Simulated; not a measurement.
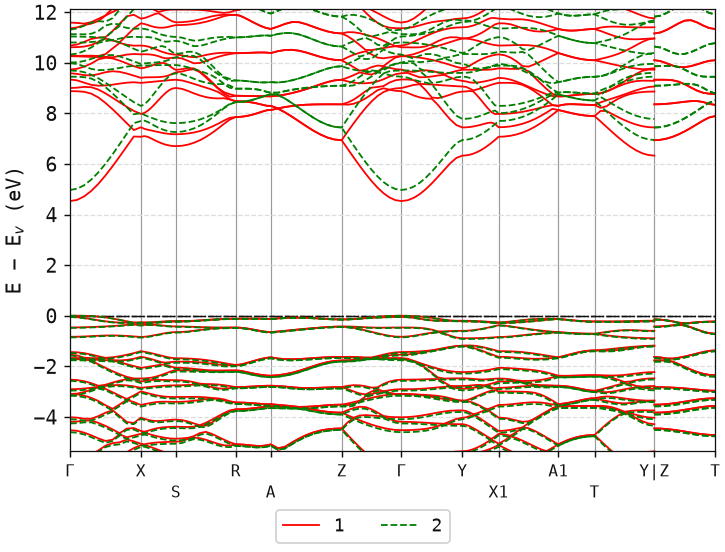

Band structures of Al2O3, space group Cmc2_1 (No. 36), 10 atoms in the primitive cell (a = 5.56 Å, b = 5.56 Å, c = 4.92 Å, α = 90.00°, β = 90.00°, γ = 59.29°), by two methods on the same cell. Each is counted from its own valence-band top.

### Which curve is which? The methods: r2SCAN, RPBE.

1 is RPBE; 2 is r2SCAN. RPBE gives a gap of 4.53 eV along the path and r2SCAN gives a gap of 4.97 eV along the path.

Settings. RPBE: built-in PAW, no spin polarisation, no spin-orbit coupling, 6×6×6 k mesh, 420 eV cutoff, Fermi-Dirac smearing of 0.05 eV. r2SCAN: built-in PAW, no spin polarisation, no spin-orbit coupling, 6×6×6 k mesh, 500 eV cutoff, Fermi-Dirac smearing of 0.05 eV.

In reduced coordinates of the cell that was run, X is (0.331, −0.331, 0), S is (0, −0.5, 0), R is (0, −0.5, −0.5), A is (0.331, −0.331, −0.5), Z is (0, 0, −0.5), Y is (−0.5, −0.5, 0), X1 is (−0.331, −0.669, 0), A1 is (−0.331, −0.669, −0.5) and T is (−0.5, −0.5, −0.5). Bands are joined in order of energy. The cell is at 0 GPa in r2SCAN and 8 GPa in RPBE. The PAW data sets were made with another functional. LDA, GGA and most meta-GGA functionals understate gaps. The usual form of Al2O3 is corundum.

Wall times with 10 atoms in the input: RPBE band structure, 22 s on 4 threads of Arm Neoverse V1; r2SCAN band structure, 28 s on 4 threads of Arm Neoverse V2. Each time covers all that its run computed. The hosts were shared, so the times are rough. The program was a development build.
